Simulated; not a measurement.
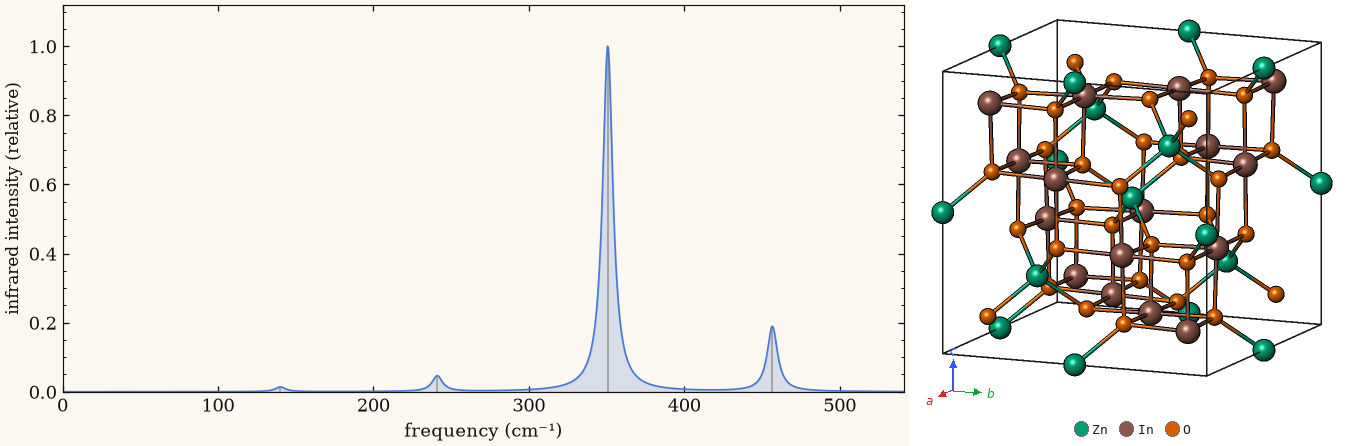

The plot gives the computed infrared spectrum of the zone-centre phonons for ZnIn₂O₄, space group Fd-3m (No. 227). Lines are broadened by Lorentzians of 8 cm⁻¹ full width; the spectrum is scaled to its strongest line. These are zero-field (TO) frequencies; inactive modes don't show. The conventional cell is drawn beside the plot.

Starting cell:
```cif
data_structure
_symmetry_space_group_name_H-M 'P 1'
_symmetry_Int_Tables_number 1
_cell_length_a 6.3088
_cell_length_b 6.3088
_cell_length_c 6.3088
_cell_angle_alpha 60.000
_cell_angle_beta 60.000
_cell_angle_gamma 60.000
_cell_volume 177.55
loop_
_atom_site_label
_atom_site_type_symbol
_atom_site_fract_x
_atom_site_fract_y
_atom_site_fract_z
_atom_site_occupancy
Zn1 Zn 0.25000 0.25000 0.25000 1
Zn2 Zn 0.00000 0.00000 0.00000 1
In1 In 0.62500 0.62500 0.12500 1
In2 In 0.62500 0.12500 0.62500 1
In3 In 0.12500 0.62500 0.62500 1
In4 In 0.62500 0.62500 0.62500 1
O1 O 0.38065 0.38065 0.38065 1
O2 O 0.85804 0.38065 0.38065 1
O3 O 0.38065 0.85804 0.38065 1
O4 O 0.38065 0.38065 0.85804 1
O5 O 0.86935 0.86935 0.39196 1
O6 O 0.86935 0.39196 0.86935 1
O7 O 0.86935 0.86935 0.86935 1
O8 O 0.39196 0.86935 0.86935 1
```

Calculation: perturbation theory at the zone centre of a relaxed insulator, optical modes (intensities summed over a level), dielectric tensors and Born charges, a negative frequency is imaginary, spin-unpolarised plane waves. Level: PBEsol.

```csv
setting,value
periodic directions,3
potentials,PAW
wave cutoff,420 eV
k mesh,4×4×4
```

**Which are the strongest infrared lines?**

The strongest infrared line is at 350.8 cm⁻¹, followed by 456.7 (19 % of it).

Note: empty bands loosely converged; response not fully shown to be converged on the k mesh; reference bands not vouched for.

The computed values:

| frequency (cm⁻¹) | degeneracy | infrared ((debye/Å)²/amu) |
| --- | --- | --- |
| 75.4 | 3 | 0 |
| 140.2 | 3 | 2.14 |
| 159.7 | 2 | 0 |
| 162.5 | 3 | 0 |
| 241.1 | 3 | 7.12 |
| 291.9 | 1 | 0 |
| 323.0 | 3 | 0 |
| 326.0 | 2 | 0 |
| 350.8 | 3 | 157 |
| 389.8 | 3 | 0 |
| 390.3 | 3 | 0 |
| 456.7 | 3 | 29.6 |
| 466.1 | 2 | 0 |
| 504.1 | 3 | 0 |
| 559.4 | 1 | 0 |
| 576.2 | 1 | 0 |

Timing: the PBEsol phonon run behind this took 60 s on one NVIDIA H100 GPU, with 2 threads of AMD EPYC 7R13 (Zen 3). The host was shared, so the time is rough. The program was a development build.
